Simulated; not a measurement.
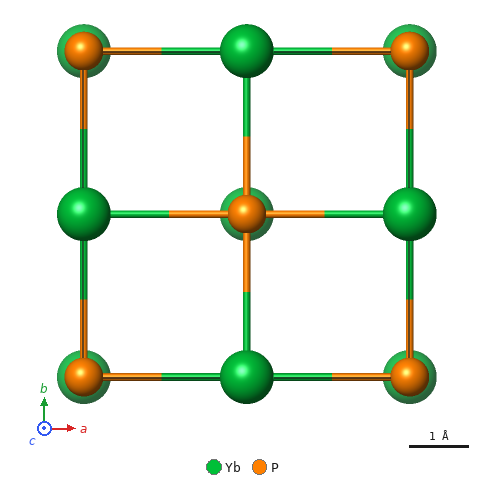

Ball-and-stick representation of a periodic structure, projected along the c axis. The box is the conventional unit cell; atoms on or close to its faces, edges and corners are drawn wherever they repeat.

Lattice: a = 5.55 Å, b = 5.55 Å, c = 5.55 Å, α = 90.00°, β = 90.00°, γ = 90.00°.

A stick is drawn for P–Yb up to 3.50 Å (cut-off distances).

The composition is YbP.

Q: Give the crystal system and centring.

A: Face-centred cubic.

Q: Describe the environment of the Yb atoms.

A: Six P in an octahedral arrangement at about 2.8 Å.

Q: Describe the bonded network.

A: The bonds build a three-dimensional framework.

Origin of the cell: a structure as deposited in the Crystallography Open Database. Earlier steps of the study may have refined or changed the cell and positions. A calculation with the program used it as input.

The PBE single point behind this (2 atoms in its input) needed 7.8 s on one thread of Arm Neoverse N1, with a peak memory of 0.32 GiB. The host was shared with other jobs. The program was a development build.
